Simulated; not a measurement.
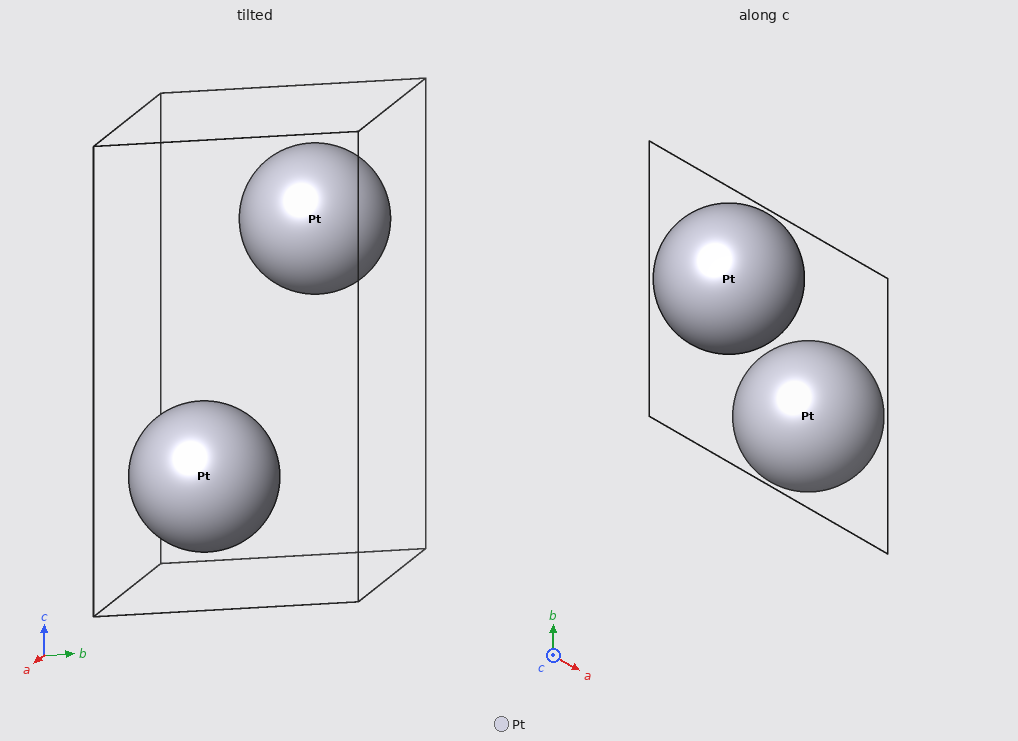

We look at a spheres-only model of the crystal slightly off an axis and along the c axis. The conventional unit cell is drawn as a box.

> What is the cell content?

2 (platinum), counting shared atoms by their share.

> Which space group does it belong to?

P6_3/mmc (No. 194), with Pt on 2d.

> What is the name of this structure type?

Hexagonal close-packed (Mg type).

Its origin is a structure listed in the Materials Project. Earlier steps of the study, as a rule a relaxation of our own, may have changed the cell and positions, so they can lie some per cent off the listed ones. It was run through an electronic-structure code as a DFT input.

Timing: the r2SCAN single point behind this took 79 s of wall time on 2 threads of Intel Xeon at 2.5 GHz (Skylake/Cascade Lake). Shared host; development build.
